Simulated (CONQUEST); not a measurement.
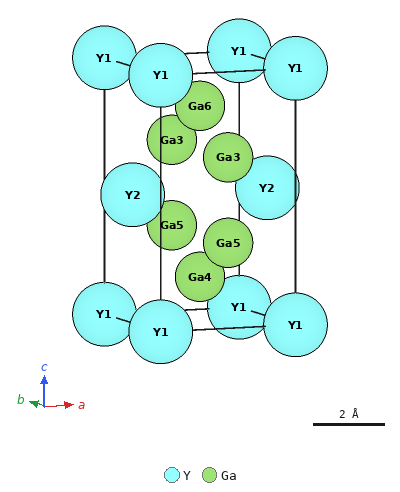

The structure (spheres-only view of the cell of the calculation, seen slightly off an axis; atoms are numbered from 1 in the order of the input).

# YGa2: single-point calculation at one volume of an equation of state

System: YGa2 (P6/mmm, 6 atoms in the cell).
Method: Kohn-Sham DFT of a periodic cell, PBE, PseudoDojo NC PBE, no spin polarisation (CONQUEST 1.3).

The structure derives from an entry of the Crystallography Open Database. It belongs to a series of runs on one base structure; here: volume scaled by 1.02.

Input file:
```
IO.Title YGa2
IO.Coordinates coords.dat
IO.FractionalAtomicCoords T
IO.Iprint 2
IO.Iprint_init 1
General.NumberOfSpecies 2
General.PseudopotentialType hamann
AtomMove.TypeOfRun static
AtomMove.FullStress T
Grid.PointsAlongX 40
Grid.PointsAlongY 40
Grid.PointsAlongZ 72
DM.SolutionMethod diagon
Diag.MPMesh T
Diag.GammaCentred T
Diag.MPMeshX 7
Diag.MPMeshY 6
Diag.MPMeshZ 4
Diag.kT 0.00183747
minE.SCTolerance 1e-6
SC.MaxIters 100
IO.AtomChargeOutput T
%block ChemicalSpeciesLabel
1 88.910 Y
2 69.720 Ga
%endblock
```

Run as:
```bash
OMP_NUM_THREADS=1 Conquest
```

Log:
```
Simulation cell dimensions:     7.8201 a0 x     8.0218 a0 x    13.8941 a0

      Atomic coordinates (a0)
         Atom         X         Y         Z  Species
            1    0.0000    0.0000    0.0000        1
            2    0.0000    4.0109    6.9470        1
            3    3.9101    0.0000    9.2627        2
            4    3.9101    4.0109    2.3157        2
            5    3.9101    0.0000    4.6314        2
            6    3.9101    4.0109   11.5784        2

         Monkhorst-Pack mesh:   7 x   6 x   4 gamma-centred
        This calculation includes non-local pseudopotentials,
         with a maximum core radius of      8.94382930

    Job title: YGa2
    Job to be run: static calculation

    Ground state search:
      Support functions represented with PAO basis
      1:1 PAO to SF mapping
      Non-spin-polarised electrons
      Solving for the K matrix using diagonalisation
      Using Fermi-Dirac smearing

    Integration grid size:     40 x   40 x   72

    Integration grid spacing:  0.196 a0 x 0.201 a0 x 0.193 a0

    Number of species:  2
    --------------------------------------------------------
    |   #  mass (au)  Charge (e)  SF Rad (a0)  NSF  Label  |
    --------------------------------------------------------
    |   1     88.910      11.000        9.225   19  Y      |
    |   2     69.720      13.000        8.423   18  Ga     |
    --------------------------------------------------------
          SCF tolerance:                 0.00000100
          SCF iterations:               100

    The functional used will be GGA PBE96

           radial cut-off to be used is taken to be max PAO cut-off radius for this species:    8.943829

           greatest ang. mom. for making density from PAOs:  2

           radial cut-off to be used is taken to be max PAO cut-off radius for this species:    8.056976

           greatest ang. mom. for making density from PAOs:  2
    Minimum blocs/proc is     1800. Maximum blocs/proc is     1800
    set_atom_dens: In set_atomic_density, electrons :      74.000000000000
 matrix_size & matrix_size_padH =          110         110

    Screened ion int: energy:    -302.844167159170 Ha

    new_SC_potl: Starting.  Tolerance:  0.10000E-05

    PulayMixSC: Starting Pulay mixing, A_up =  0.500 A_dn =  0.500
    PulayMixSC: Spin non-polarised calculation.
          Harris-Foulkes Energy            :      -387.600403823840566 Ha
          GroundState Energy (E-(1/2)TS)   :      -387.600841515584477 Ha
          Free Energy (E-TS)               :      -387.601279207328389 Ha
          DFT Total Energy                 :      -387.548842457365879 Ha
          Total number of electrons        :        74.000000000000270
    PulayMixSC: Pulay iteration     1 residual:              0.17545E-02
          Harris-Foulkes Energy            :      -387.569392243330242 Ha
          GroundState Energy (E-(1/2)TS)   :      -387.569862219461413 Ha
          Free Energy (E-TS)               :      -387.570332195592641 Ha
          DFT Total Energy                 :      -387.566947412303648 Ha
          Total number of electrons        :        74.000049832019087
    PulayMixSC: Pulay iteration     2 residual:              0.46468E-03
          Harris-Foulkes Energy            :      -387.567874475724011 Ha
          GroundState Energy (E-(1/2)TS)   :      -387.568346404707825 Ha
          Free Energy (E-TS)               :      -387.568818333691581 Ha
          DFT Total Energy                 :      -387.567894523045027 Ha
          Total number of electrons        :        74.000080587036791
    PulayMixSC: Pulay iteration     3 residual:              0.12495E-03
          Harris-Foulkes Energy            :      -387.567919678441854 Ha
          GroundState Energy (E-(1/2)TS)   :      -387.568390409903316 Ha
          Free Energy (E-TS)               :      -387.568861141364778 Ha
          DFT Total Energy                 :      -387.567899721478341 Ha
          Total number of electrons        :        74.000090309882722
    PulayMixSC: Pulay iteration     4 residual:              0.32311E-04
          Harris-Foulkes Energy            :      -387.567914646051406 Ha
          GroundState Energy (E-(1/2)TS)   :      -387.568385080005612 Ha
          Free Energy (E-TS)               :      -387.568855513959761 Ha
          DFT Total Energy                 :      -387.567914109330445 Ha
          Total number of electrons        :        74.000093136855938
    PulayMixSC: Pulay iteration     5 residual:              0.51258E-05
          Harris-Foulkes Energy            :      -387.567913992548597 Ha
          GroundState Energy (E-(1/2)TS)   :      -387.568384708096687 Ha
          Free Energy (E-TS)               :      -387.568855423644834 Ha
          DFT Total Energy                 :      -387.567913953213008 Ha
          Total number of electrons        :        74.000093408797994
    PulayMixSC: Pulay iteration     6 residual:              0.92730E-06
    PulayMixSC: Reached SCF tolerance of  0.92730E-06 after      6 iterations
      | Number of electrons      =        74.000093
      |* band energy as 2Tr[K.H] =       -55.803701351029261 Ha
      |  screened ion-ion energy =      -302.844167159169899 Ha
      |  Ha correction           =         2.699935173354657 Ha
      |  XC correction           =       -31.619985704360509 Ha
      | GS Energy as E-(1/2)TS   =      -387.568384708096687 Ha
      | Free Energy as E-TS      =      -387.568855423644834 Ha
      |* Harris-Foulkes energy   =      -387.567913992548597 Ha
      |* DFT total energy        =      -387.567913953213008 Ha
      |  estimated accuracy      =        -0.000000039335589 Ha

    force: Forces on atoms (Ha/a0)
    force:  Atom   X              Y              Z
    force:     1   0.0000000000   0.0000000000   0.0000000000
    force:     2  -0.0000000000  -0.0000000000  -0.0000000000
    force:     3   0.0000000000   0.0000000000   0.0001117096
    force:     4   0.0000000000   0.0000000000   0.0001117096
    force:     5   0.0000000000  -0.0000000000  -0.0001117096
    force:     6   0.0000000000   0.0000000000  -0.0001117096

    force: Maximum force :        0.00011171(Ha/a0) on atom         6 in z direction
    force: Force Residual:        0.00009121 Ha/a0
    force: Total stress:          0.27034491     0.00000000     0.00000000 GPa
                             0.00000000     1.62896551     0.00000000
                             0.00000000     0.00000000     1.65565915
    force: Average pressure:     -1.18498986 GPa

    force: Finished force
    get_E_and_F: Change in energy during last step of electronic optimisation:  0.65350E-06

    BIBLIOGRAPHY: Please consider citing the following references in the conquest.bib file

    CONQUEST:         Bowler2002pt, Miyazaki2004, Nakata2020
    Basis:            Bowler2019
    DM:               Bowler:2006xr
    Pseudopotentials: Hamann2013, Bowler2019
    XC functional:    Perdew1996
```

File coords.dat:
```
    7.8201137043     0.0000000000     0.0000000000
    0.0000000000     8.0217512749     0.0000000000
    0.0000000000     0.0000000000    13.8940807747
6
  0.0000000000   0.0000000000   0.0000000000 1 T T T
  0.0000000000   0.5000000000   0.5000000000 1 T T T
  0.5000000000   0.0000000000   0.6666666670 2 T T T
  0.5000000000   0.5000000000   0.1666666670 2 T T T
  0.5000000000   0.0000000000   0.3333333330 2 T T T
  0.5000000000   0.5000000000   0.8333333330 2 T T T
```

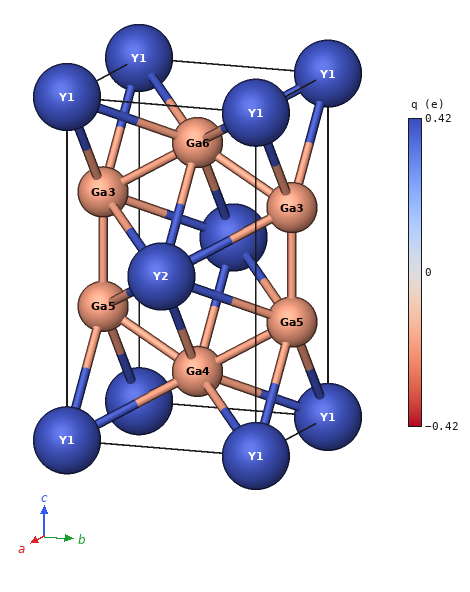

Mulliken charges, as the colour of each atom (ball-and-stick view of the cell of the calculation, seen slightly off an axis; atoms are numbered from 1 in the order of the input). By element: Y +0.40 and Ga −0.20 e.

Summary:

- outcome: converged
- space group (tolerance 0.01 Å): P6/mmm (191)
- electrons treated: 74
- free energy: −10546.2858 eV
- Fermi energy: −5.755 eV
- gap on the k-point mesh: none (metallic)
- pressure: −1.18 GPa
- largest force (length of the vector): 0.006 eV/Å
- hardware: 1 thread of Intel Xeon (Sapphire Rapids), 64 GiB of memory available, shared host
- wall time: 2.2 min
- peak memory: 1.6 GiB
